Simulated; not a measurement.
## Electronic structure of Hf15O32 (cell with a defect) in real space

```cif
data_structure
_symmetry_space_group_name_H-M 'P 1'
_symmetry_Int_Tables_number 1
_cell_length_a 8.9298
_cell_length_b 8.9298
_cell_length_c 8.9298
_cell_angle_alpha 107.285
_cell_angle_beta 110.328
_cell_angle_gamma 110.823
_cell_volume 547.55
loop_
_atom_site_label
_atom_site_type_symbol
_atom_site_fract_x
_atom_site_fract_y
_atom_site_fract_z
_atom_site_occupancy
Hf1 Hf 0.23786 0.35348 0.85455 1
Hf2 Hf 0.24694 0.85072 0.36480 1
Hf3 Hf 0.74635 0.84982 0.86565 1
Hf4 Hf 0.48945 0.13115 0.89500 1
Hf5 Hf 0.98816 0.12348 0.38786 1
Hf6 Hf 0.99426 0.63527 0.89648 1
Hf7 Hf 0.49547 0.63428 0.39660 1
Hf8 Hf 0.51490 0.87604 0.11836 1
Hf9 Hf 0.01295 0.86829 0.62009 1
Hf10 Hf 0.02412 0.37760 0.11451 1
Hf11 Hf 0.51873 0.37325 0.60674 1
Hf12 Hf 0.27440 0.66011 0.65811 1
Hf13 Hf 0.75224 0.64466 0.13687 1
Hf14 Hf 0.76031 0.15664 0.63300 1
Hf15 Hf 0.27161 0.15722 0.14931 1
O1 O 0.77028 0.26723 0.08724 1
O2 O 0.27189 0.27389 0.62124 1
O3 O 0.27458 0.77398 0.12994 1
O4 O 0.77322 0.77620 0.62688 1
O5 O 0.52075 0.39597 0.98630 1
O6 O 0.08355 0.39062 0.56571 1
O7 O 0.02556 0.90181 0.99029 1
O8 O 0.52366 0.90022 0.49280 1
O9 O 0.52718 0.90353 0.88520 1
O10 O 0.02277 0.89895 0.39032 1
O11 O 0.02330 0.40327 0.88254 1
O12 O 0.50162 0.40274 0.38560 1
O13 O 0.27516 0.89087 0.62544 1
O14 O 0.77226 0.88452 0.11975 1
O15 O 0.77056 0.39368 0.63586 1
O16 O 0.27251 0.38977 0.11561 1
O17 O 0.23153 0.10332 0.87007 1
O18 O 0.73760 0.09244 0.37231 1
O19 O 0.73371 0.60029 0.87282 1
O20 O 0.23214 0.59619 0.37818 1
O21 O 0.45693 0.08385 0.11078 1
O22 O 0.97712 0.10384 0.63841 1
O23 O 0.98476 0.61646 0.13691 1
O24 O 0.48818 0.61829 0.64371 1
O25 O 0.36630 0.61232 0.89208 1
O26 O 0.86982 0.61997 0.37383 1
O27 O 0.83924 0.10506 0.87459 1
O28 O 0.33438 0.09804 0.37165 1
O29 O 0.09773 0.71624 0.74432 1
O30 O 0.60127 0.71933 0.25029 1
O31 O 0.57814 0.20654 0.72513 1
O32 O 0.08369 0.21805 0.23857 1
```

Spin-polarised.

These are results of DFT PBE, scalar-relativistic, plane waves, PAW, not measurements.

Core electrons are frozen (PAW), and the valence fields are smoothed inside the atomic spheres.

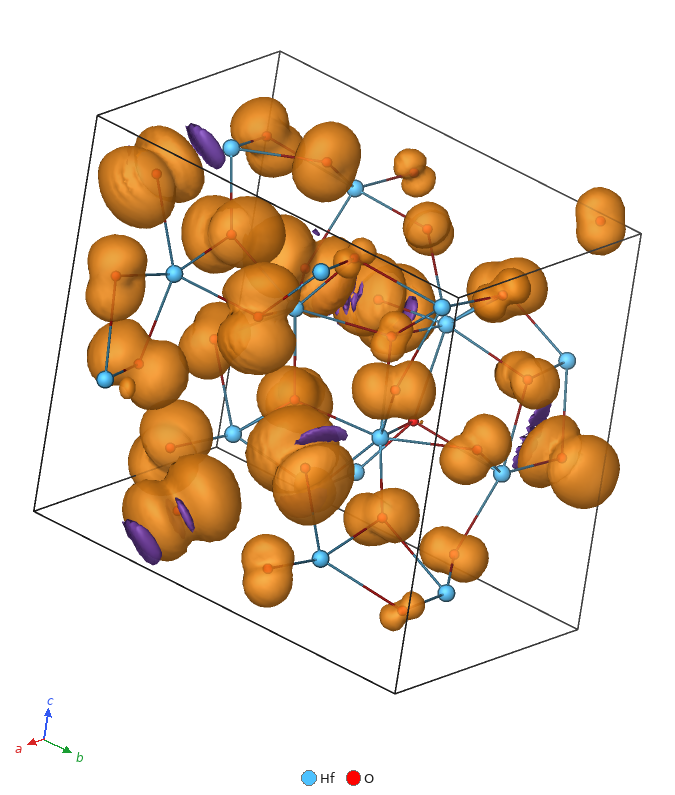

Figure 1. Isosurfaces of the spin density at +0.006 (orange) and −0.006 e/Å³ (purple), seen slightly off an axis. Sticks mark near contacts.

Where is the spin, and how is it ordered?

The largest spin moments sit on O: +0.7 μB and +0.4 μB (×4) in one cell of 47 atoms, with smaller moments on other sites: O (up to +0.21 μB): parallel main moments (a ferromagnetic arrangement) in this solution. The cell of the calculation (47 atoms) carries 4.0 μB of net spin moment.

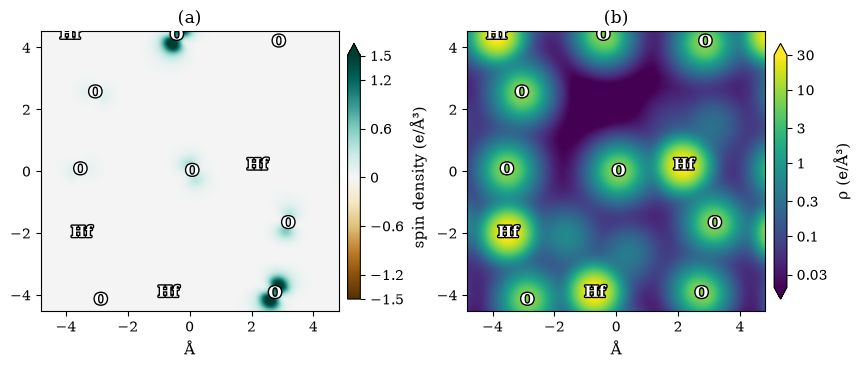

Figure 2. (a) spin density (up minus down); (b) valence electron density on the (001) plane of the calculation cell.

Interpret the plot.

- Atoms in the plane: Hf and O.
- Atoms just off the plane (O, 0.8 Å away) can leave unmarked features too.
- Hf–O (2.04 Å): the density is about 0.88 e/Å³ at the midpoint.
- Hf–O (2.06 Å): ρ at the midpoint is about 0.82 e/Å³.
- Hf–O (2.10 Å): ρ is about 0.73 e/Å³ halfway.
- Hf–O (2.14 Å): ρ at the midpoint is about 0.65 e/Å³.
- Hf–O (2.19 Å): ρ is about 0.57 e/Å³ halfway.
- Between the atoms the lowest density in this plane is 0.003 e/Å³.

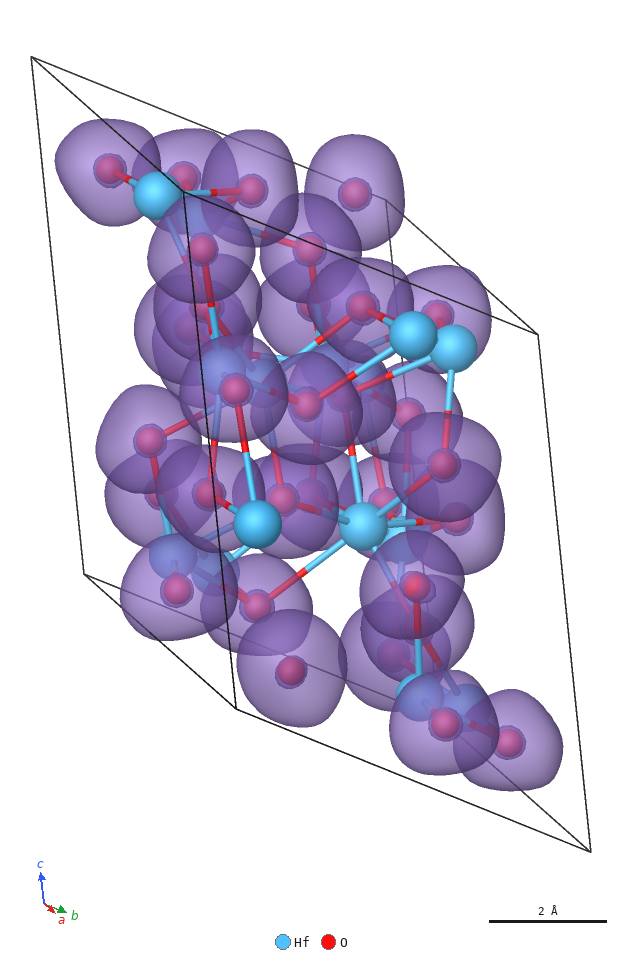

Figure 3. Isosurface of the ELF at 0.6 (purple), seen slightly off an axis. Only the valence region is drawn (cores and ρ < 0.01 e/Å³ removed). Sticks mark near contacts.

Identify the bonds, lone pairs and shells in this picture.

At this value the surface marks out 32 regions wrapped around O (the valence shell of each), counted in one cell of 47 atoms. Any copies at cell faces, edges or corners count once.


Hf–O (2.01 Å): the ELF peaks at about 0.80 in the valence shell of O, 0.6 Å from its nucleus, and drops to about 0.20 between the two atoms (no shared electron pair shows on this line). Hf–O (2.06 Å): the ELF peaks at about 0.85 in the valence shell of O, 0.6 Å from its nucleus, and drops to about 0.20 between the two atoms; no shared electron pair shows on this line.

Run time: the PBE relaxation behind this (47 atoms in its input) took 36 min on 4 threads of Arm Neoverse V1, with a peak memory of 4 GiB. Command: `dft run input.yaml --threads 4 --pin off --max-ram 10240MiB --backend cpu --events-out ev --progress --plain --runs-dir out`. The host was shared with other jobs. The program was a development build.
